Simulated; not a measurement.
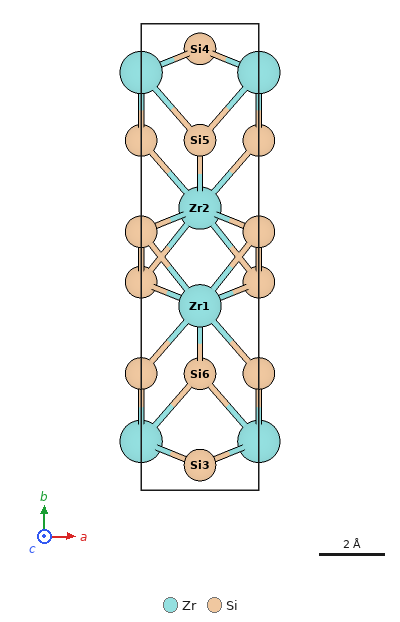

Figure 1. The structure as given in the input (ball-and-stick view of the cell 2 times as large as that of the calculation, set on its symmetry axes, along the c axis; atoms are numbered from 1 in the order of the input). An atom can appear more than once, as a periodic image.

**Two runs on ZrSi2**

System: ZrSi2 (Cmcm, 6 atoms in the cell).
Method of run 1: DFT PBEsol, scalar-relativistic, plane waves, PAW, no spin polarisation.

The structure derives from an entry of the Crystallography Open Database. Text and figures count atoms from 1; the logs count them from 0 in places.

**The input, run 1**
```yaml
crystal:
  lattice:
    - [3.6742585519, 0.0, 0.0]
    - [-1.837129276, 7.2829450065, 0.0]
    - [0.0, 0.0, 3.656765575]
  atoms:
    - { symbol: Zr, position: [0.8952826027, 0.7905652054, 0.75] }
    - { symbol: Zr, position: [0.1047173973, 0.2094347946, 0.25] }
    - { symbol: Si, position: [0.5539585035, 0.1079170069, 0.75] }
    - { symbol: Si, position: [0.4460414965, 0.8920829931, 0.25] }
    - { symbol: Si, position: [0.2502317899, 0.5004635797, 0.75] }
    - { symbol: Si, position: [0.7497682101, 0.4995364203, 0.25] }
basis:
  ecutwfc: 420
kpoints:
  mp_grid: { grid: [10, 5, 10] }
hamiltonian:
  xc: pbesol
scf:
  occupations: { method: gaussian, width: 0.1 }
output:
  forces: true
  stress: true
  eigenvalues: true
  write_density: true
  write_potential: true
  elf: true
  volumetric_format: npy
```

Command:
```bash
dft run input.yaml --threads 2 --pin off --max-ram 5120MiB --backend cpu --events-out ev --progress --plain --runs-dir out
```

Hardware: 2 threads of Arm Neoverse V1, 24 GiB of memory available, shared host.

**Output, shortened to warnings, some set-up lines, iterations and results (run 1)**
```
Warning: crystal.symmetry: narrowed to the stabiliser of the k-point mesh — unitary ops 8 → 4; excluded 4 operations that carry a point of the 10×5×10 mesh (shift [0, 0, 0]) off the mesh (the run samples exactly the mesh kpoints.mp_grid names, as under crystal.symmetry.detect: false, and its converged state has the mesh's symmetry, not the crystal's; ε∞, the Born charges and the force constants …
Basis set: ecut = 420 eV, 1923 PW (Γ), exchange–correlation on 50×108×50 points (8 copies of the dense FFT grid, shifted against one another)
Symmetry: 4 space group operations
k-points: 156 of 500
Initial density: superposition of atomic densities (neutral atoms: chi_scale 0, normalization atom), corrected by the library's trained network
[...]
SCF iter   1: F=—  HF=-10747.814566 eV  |F-HF|=—  |Δ(HF+E_count)|=         —  Δρ=4.00e-3  dr2=3.30e-2  ethr=1.77e-3  ⟨swp⟩=6.1  Hψ=20491  notcnv=0
SCF iter   2: F=—  HF=-10747.810098 eV  |F-HF|=—  |Δ(HF+E_count)|=   4.47e-3  Δρ=2.06e-3  dr2=7.79e-3  ethr=8.25e-5  ⟨swp⟩=1.1  Hψ=5319  notcnv=0
SCF iter   3: F=—  HF=-10747.809022 eV  |F-HF|=—  |Δ(HF+E_count)|=   1.08e-3  Δρ=4.15e-4  dr2=3.09e-4  ethr=1.95e-5  ⟨swp⟩=2.2  Hψ=4977  notcnv=0
SCF iter   4: F=—  HF=-10747.808967 eV  |F-HF|=—  |Δ(HF+E_count)|=   5.54e-5  Δρ=7.53e-5  dr2=1.25e-5  ethr=7.72e-7  ⟨swp⟩=2.3  Hψ=5855  notcnv=0
SCF iter   5: F=—  HF=-10747.808952 eV  |F-HF|=—  |Δ(HF+E_count)|=   1.44e-5  Δρ=1.99e-5  dr2=5.00e-7  ethr=3.12e-8  ⟨swp⟩=2.1  Hψ=5949  notcnv=0
SCF iter   6: F=-10747.808952 eV  HF=-10747.808952 eV  |F-HF|=5.20e-9  |Δ(HF+E_count)|=   9.03e-8  Δρ=2.88e-6  dr2=1.13e-8  ethr=2.50e-10  ⟨swp⟩=12.5  Hψ=29578  notcnv=0
SCF 1 converged in 6 iterations: F = -10747.808952 eV  dr2 = 1.13e-8
SCF converged after 6 iterations
Free energy (F): -10747.808952 eV
Harris-Foulkes:  -10747.808952 eV  (|F-HF|=5.20e-9)
Internal energy: -10747.802459 eV  (E = F + TS)
E sigma→0 (E₀):  -10747.805706 eV
Entropy (-TS):   -0.006493 eV (-1.082 meV/atom)
Fermi energy:    12.942079 eV
--- Per-component energies (eV) ---
  E_band       = -111.358247
  E_kinetic    = 839.456769
  E_local      = -1507.363396  (includes V_loc(G=0)·N_el)
  E_nonlocal   = 265.402872
  E_hartree    = 520.947161
  E_xc         = -547.228409
  E_vxc        = -578.046055  (∫ρ·V_xc dr)
  E_paw        = -7795.664508  (= ΣΔE_a)
  E_vpaw       = -172.700130  (= ΣTr[D̂ρ^β])
  E_aug_tail   = 0.000071  (compensation charges beyond the density's cutoff)
  E_ewald      = -2523.810704
  E_core_change = 0.457684  (= ΣΔE_core)
  E_smearing   = -0.006493  (= −TS)
  E_closure    = 0.000000  (closes the sum)
  Σ components = -10747.808952   (vs F -10747.808952, Δ=0.00e0)
--- Forces (eV/Å), atoms counted from 1 ---
  atom   1  Zr    -0.00016763    -0.00250056     0.00000000
  atom   2  Zr     0.00016763     0.00250056     0.00000000
  atom   3  Si     0.00023545    -0.00288935     0.00000000
  atom   4  Si    -0.00023545     0.00288935     0.00000000
  atom   5  Si    -0.00205708     0.00154321     0.00000000
  atom   6  Si     0.00205708    -0.00154321     0.00000000
  max |Σ_I F_I| component: 6.51e-19 eV/Å
--- Stress (GPa, compression-positive) ---
       -0.024457       0.009039      -0.000000
        0.009039       0.023291      -0.000000
       -0.000000      -0.000000      -0.034064
  P = ⅓ Tr σ = -0.0117 GPa (-0.117 kbar)
```

For run 2 the input was changed thus:
```diff
-  mp_grid: { grid: [10, 5, 10] }
+  mp_grid: { grid: [8, 4, 8] }
+  convergence: { dr2_threshold: 1.0e-06 }
-  write_density: true
-  write_potential: true
-  elf: true
-  volumetric_format: npy
```

Predict how the results change.

The free energy of run 2 is 1.0 meV per atom higher, which comes mainly from the change of mesh; a solver setting shouldn't move a converged energy. The largest force goes from 0.003 to 0.030 eV/Å. The number of SCF iterations is the same. The irreducible k-points go from 156 to 90. On the same kind of shared host run 2 took about 0.47 times as long.

**Output, shortened to warnings, some set-up lines, iterations and results (run 2)**
```
Warning: crystal.symmetry: narrowed to the stabiliser of the k-point mesh — unitary ops 8 → 4; excluded 4 operations that carry a point of the 8×4×8 mesh (shift [0, 0, 0]) off the mesh (the run samples exactly the mesh kpoints.mp_grid names, as under crystal.symmetry.detect: false, and its converged state has the mesh's symmetry, not the crystal's; ε∞, the Born charges and the force constants of …
Warning: scf.convergence.dr2_threshold = 1e-6 eV is looser than this run's default, which is 1e-7 eV or tighter. The error in the forces grows as the threshold's square root, so leave the key out unless less accurate forces are enough
Warning: output.stress: scf.convergence.dr2_threshold = 1e-6 eV is looser than the 6e-10 eV advised for a printed stress (1e-10 eV for each atom of the cell: 6). What an SCF threshold leaves in a stress goes as its square root, and in the free energy as the threshold itself, and one threshold admits the most on a small cell: of the crystals measured, under no hybrid functional and no lock of the …
Basis set: ecut = 420 eV, 1923 PW (Γ), exchange–correlation on 50×108×50 points (8 copies of the dense FFT grid, shifted against one another)
Symmetry: 4 space group operations
k-points: 90 of 256
Initial density: superposition of atomic densities (neutral atoms: chi_scale 0, normalization atom), corrected by the library's trained network
[...]
SCF iter   1: F=—  HF=-10747.809140 eV  |F-HF|=—  |Δ(HF+E_count)|=         —  Δρ=4.05e-3  dr2=3.46e-2  ethr=1.77e-3  ⟨swp⟩=6.2  Hψ=11824  notcnv=0
SCF iter   2: F=—  HF=-10747.804386 eV  |F-HF|=—  |Δ(HF+E_count)|=   4.75e-3  Δρ=2.08e-3  dr2=8.30e-3  ethr=8.66e-5  ⟨swp⟩=1.1  Hψ=3071  notcnv=0
SCF iter   3: F=—  HF=-10747.803190 eV  |F-HF|=—  |Δ(HF+E_count)|=   1.20e-3  Δρ=4.26e-4  dr2=3.58e-4  ethr=2.08e-5  ⟨swp⟩=2.2  Hψ=2925  notcnv=0
SCF iter   4: F=—  HF=-10747.803111 eV  |F-HF|=—  |Δ(HF+E_count)|=   7.92e-5  Δρ=8.03e-5  dr2=1.39e-5  ethr=8.95e-7  ⟨swp⟩=2.3  Hψ=3366  notcnv=0
SCF iter   5: F=-10747.803108 eV  HF=-10747.803108 eV  |F-HF|=2.41e-7  |Δ(HF+E_count)|=   2.96e-6  Δρ=2.06e-5  dr2=5.18e-7  ethr=3.48e-8  ⟨swp⟩=2.2  Hψ=3471  notcnv=0
SCF iter   6: F=-10747.803108 eV  HF=-10747.803108 eV  |F-HF|=5.10e-9  |Δ(HF+E_count)|=   8.88e-8  Δρ=3.00e-6  dr2=1.19e-8  ethr=1.30e-9  ⟨swp⟩=6.5  Hψ=10405  notcnv=0
SCF 1 converged in 6 iterations: F = -10747.803108 eV  dr2 = 1.19e-8
SCF converged after 6 iterations
Free energy (F): -10747.803108 eV
Harris-Foulkes:  -10747.803108 eV  (|F-HF|=5.10e-9)
Internal energy: -10747.795607 eV  (E = F + TS)
E sigma→0 (E₀):  -10747.799357 eV
Entropy (-TS):   -0.007501 eV (-1.250 meV/atom)
Fermi energy:    12.985946 eV
--- Per-component energies (eV) ---
  E_band       = -111.330701
  E_kinetic    = 839.461560
  E_local      = -1507.407267  (includes V_loc(G=0)·N_el)
  E_nonlocal   = 265.430881
  E_hartree    = 520.968003
  E_xc         = -547.238763
  E_vxc        = -578.056426  (∫ρ·V_xc dr)
  E_paw        = -7795.657072  (= ΣΔE_a)
  E_vpaw       = -172.692748  (= ΣTr[D̂ρ^β])
  E_aug_tail   = 0.000071  (compensation charges beyond the density's cutoff)
  E_ewald      = -2523.810704
  E_core_change = 0.457684  (= ΣΔE_core)
  E_smearing   = -0.007501  (= −TS)
  E_closure    = 0.000000  (closes the sum)
  Σ components = -10747.803108   (vs F -10747.803108, Δ=0.00e0)
--- Forces (eV/Å), atoms counted from 1 ---
  atom   1  Zr    -0.01108974     0.02754375     0.00000000
  atom   2  Zr     0.01108974    -0.02754375     0.00000000
  atom   3  Si    -0.00334481     0.00462084     0.00000000
  atom   4  Si     0.00334481    -0.00462084     0.00000000
  atom   5  Si    -0.00045389    -0.02144246     0.00000000
  atom   6  Si     0.00045389     0.02144246     0.00000000
  max |Σ_I F_I| component: 3.47e-18 eV/Å
--- Stress (GPa, compression-positive) ---
       -0.311572       0.023118      -0.000000
        0.023118      -0.013854      -0.000000
       -0.000000      -0.000000       0.418939
  P = ⅓ Tr σ = 0.0312 GPa (0.312 kbar)
```

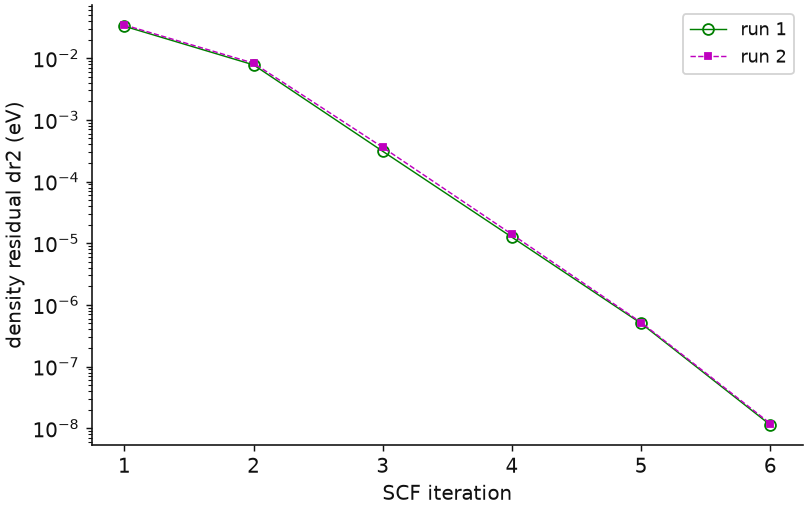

Figure 2. Convergence of the two runs: density residual dr2 against the SCF iteration. Run 1 takes 6 iterations in all, and run 2 takes 6.

**The two runs side by side**

```tsv
quantity	run 1	run 2
outcome	converged	converged
free energy per atom (eV)	−1791.3015	−1791.3005
energy per atom, smearing taken to zero (eV)	−1791.3010	−1791.2999
gap on the mesh (eV)	0.00	0.00
pressure (GPa)	−0.01	0.03
largest force (eV/Å)	0.003	0.030
SCF iterations	6	6
irreducible k-points	156	90
plane waves at Γ	1923	1923
wall time (shared host)	17 s	7.9 s
```

For run 1: Warnings: the k-point mesh lowers the symmetry that the run can use. For run 2: These settings are looser than, or depart from, a standard set-up, so the numbers are not reference values for this system. Warnings: the SCF threshold is loose for the printed forces; the SCF threshold is looser than advised for the printed stress; the k-point mesh lowers the symmetry that the run can use.
